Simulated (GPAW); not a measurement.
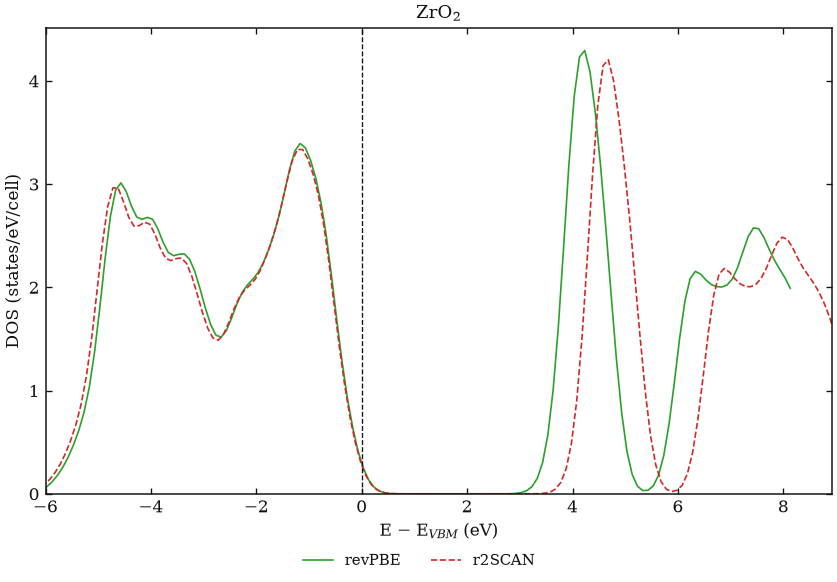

Total densities of states of fluorite-type ZrO₂, space group Fm-3m (No. 225), 3 atoms in the primitive cell (cubic a = 5.090 Å), by two methods on the same cell. The DOS curves are built from the levels of the k mesh with Gaussians 0.55 eV wide, which also blur the band edges; ripples of that width can come from the mesh. Each is counted from its own valence-band top.

What changes from one method to the other?

Answer. revPBE gives a gap of 3.38 eV and r2SCAN gives a gap of 3.89 eV.

Settings. revPBE: the program's PAW data sets (release 1.2.1) made for this functional, no spin polarisation, no spin-orbit coupling, 9×9×9 k mesh, 800 eV cutoff, Fermi-Dirac smearing of 0.05 eV (GPAW 26.7.0). r2SCAN: GPAW PAW data sets (gpaw-data 1.2.1), no spin polarisation, no spin-orbit coupling, 9×9×9 k mesh, 800 eV cutoff, Fermi-Dirac smearing of 0.05 eV (GPAW 26.7.0).

Gaps are the smallest over all k points computed. The cell is at 5 GPa in revPBE and −1 GPa in r2SCAN. LDA, GGA and most meta-GGA functionals understate gaps. The usual form of ZrO2 is monoclinic (baddeleyite). r2SCAN: the PAW data sets were made with another functional.

Wall times with 3 atoms in the input: revPBE band structure, 64 s; r2SCAN band structure, 2.2 min. They ran on one thread of Arm Neoverse V2. Each time covers all that its run computed. The hosts were shared with other jobs, which can slow a run.
